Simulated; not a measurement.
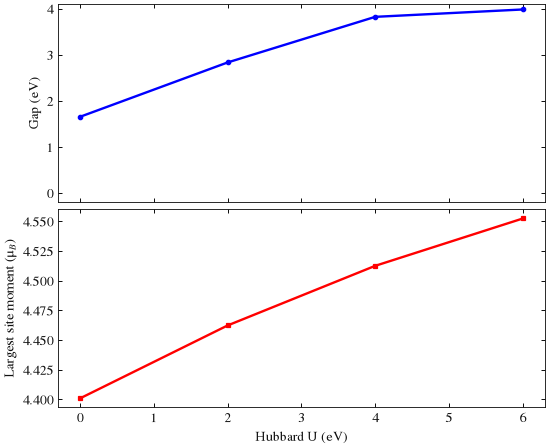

Band gap on the k mesh and largest site moment against U.

System: MnCl₂, space group R-3m, 3 atoms in the primitive cell; a = 3.686 Å, c = 17.470 Å (hexagonal axes). A Hubbard U on Mn d is varied; the state is ferromagnetic throughout. PBEsol, built-in PAW set, collinear spin, no spin-orbit coupling, 9×9×9 k mesh, 420 eV cutoff.

### What does U do to the gap and the moment?

The gap goes from 1.65 eV at U = 0 eV to 3.98 eV at U = 6 eV. For each eV of U it grows by 0.59 eV at first and by 0.08 eV at the end. The largest site moment rises from 4.40 to 4.55 μB.

| U (eV) | gap (eV) | moment (μB) |
| --- | --- | --- |
| 0 | 1.65 | 4.40 |
| 2 | 2.83 | 4.46 |
| 4 | 3.82 | 4.51 |
| 6 | 3.98 | 4.55 |

The magnetic state is the one that this start led to; another may lie lower. The PAW data sets were made with another functional. LDA, GGA and most meta-GGA functionals understate gaps. The size of a U depends on the program's projectors, so values don't carry over to other programs.

Run times: 4 timed runs behind this (inputs of 3 atoms) took 16 to 19 s of wall time each, on 2 threads of Intel Xeon Platinum 8488C (Sapphire Rapids). The hosts were shared with other jobs. The program was a development build.
